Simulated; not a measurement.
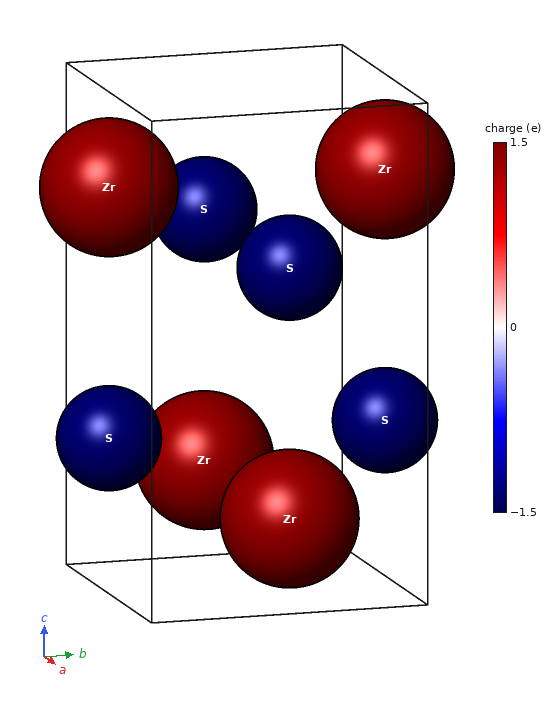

The image is a spheres-only drawing of a crystal, viewed slightly off an axis. One simulation cell is outlined, and atoms on its boundary appear in each equivalent place. The atoms of this ZrS cell are coloured by their Bader charge.

The calculation used an electronic-structure code, DFT, PAW plane waves, PBE, with cutoff 420 eV, a 7×7×4 grid in reciprocal space, Gaussian smearing of 0.016 eV, no spin polarisation. The pressure of the cell is -10 GPa.

Question: Who donates electrons here and who accepts them?

Answer: Most positive: Zr; most negative: S. Charges: about Zr +1.3 e; S -1.3 e.

The model is a structure as deposited in the Crystallography Open Database, scaled to 104.6 % of the listed volume; its atoms and cell weren't optimised. The program was used for an electronic-structure calculation on it.

At this level of theory the cell isn't at rest (stretched, at -10 GPa), so its distances can differ from those at equilibrium, the more so the softer the solid.

The run behind this (4 atoms in its input) took 26 s (wall time) on one thread (processor not recorded). The program was a development build.
